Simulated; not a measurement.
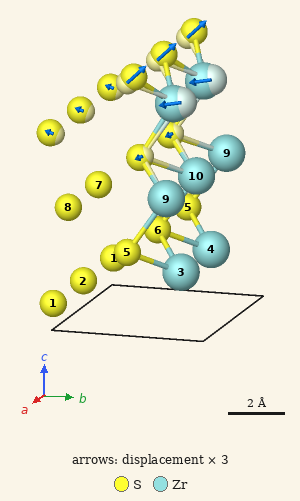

A constrained relaxation of a slab of composition ZrS₂ (cut from the P-3m1 phase). The starting structure is drawn faded, the final one solid; blue arrows show the displacements, 3 times their true length.

A ball-and-stick model of the cell of the calculation, outlined in the plane, without the vacuum (origin shifted), seen slightly off an axis.

Case: clean slab, lower half held. The slab is the (1 0 0) face of ZrS2. 8 atoms are held fixed.

The calculation used DFT PBE+D3(BJ), scalar-relativistic, plane waves, PAW. Settings: plane-wave cutoff 420 eV; k-point mesh 4 × 5 × 1; occupations gaussian; smearing width 0.05 eV; no spin polarisation; dipole correction; atoms relaxed in a fixed cell; force threshold 0.03 eV/Å; at most 70 steps.

> What happened in the run?

The energy falls by 0.679 eV per cell of the calculation in 4 accepted moves (5 points after the start). Largest force component left free by the constraints: 2 eV/Å at the start, 0.016 eV/Å at the end. The line search rejected the trial step at point 3 of the run, counted from 0. The largest moves, 0.33 Å, are those of S atoms. Largest moves by element: S 0.33 Å, Zr 0.29 Å. The cell doesn't change. Near-neighbour distances that change, for instance: S–Zr 2.557 → 2.443 Å, S–Zr 2.557 → 2.624 Å, S–Zr 2.557 → 2.512 Å, S–Zr 2.557 → 2.600 Å. Among the angles between lasting bonds that change: S–Zr–S 180.0° → 162.4°, S–Zr–S 90.6° → 105.6°, Zr–S–Zr 90.6° → 96.1°. Cost: 2.9 min on 4 threads of Arm Neoverse V2, with other jobs on the host, peak memory 2.3 GiB.
